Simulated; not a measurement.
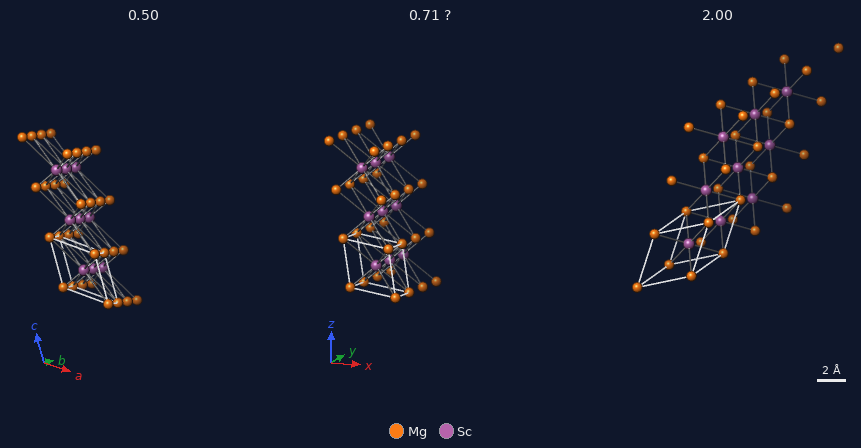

A scan of a crystal of MgSc (Pm-3m): the ratio of the cell's length along [111] to its lengths across, counted as 1 for the reference, is changed at fixed volume (a trigonal path), with the atoms kept at their fractional coordinates. x, y and z are the Cartesian axes of the input. A ball-and-stick model of the cell of the calculation, repeated 1 × 3 × 3 with one cell outlined, seen slightly off an axis.

Method: DFT PBEsol, scalar-relativistic, plane waves, PAW. (plane-wave cutoff 420 eV; k-point mesh 14 × 14 × 14; occupations gaussian; smearing width 0.15 eV; no spin polarisation). Energies (free energies at the smearing named) are counted from the cell as listed in its source, which wasn't relaxed.

```
axial ratio over its reference value  E − E(ref) (meV/atom)
                                0.50                   3677
                                0.60                   1810
                                0.71                      ?
                                1.00                      0
                                1.41                    350
                                2.00                    519
```

> Fill in the missing row.

A straight line between the two neighbours gives 1312 meV/atom. A cubic through the four nearest rows (0.50, 0.60, 1.00, 1.41) gives, with Lagrange weights, (−0.4908)(3677) + (1.3157)(1810) + (0.1972)(0) + (−0.0222)(350) = 569 meV/atom. The calculation gives 739 meV/atom, so the cubic is 170 meV/atom too low and the straight line 573 meV/atom too high, as the curve bends upwards here.

The whole profile:

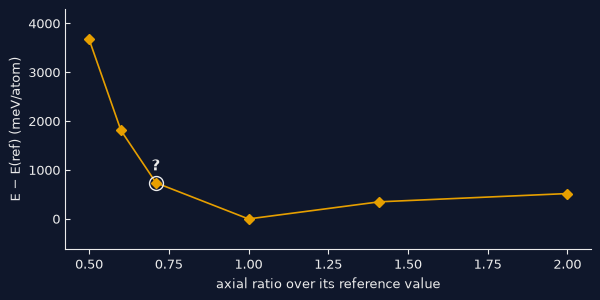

Time and hardware: 6 of the runs behind this (PBEsol single point; inputs of 2 atoms) took 6.1 to 17 s of wall time each (median 15 s), on one thread (processor not recorded). The program was a development build.
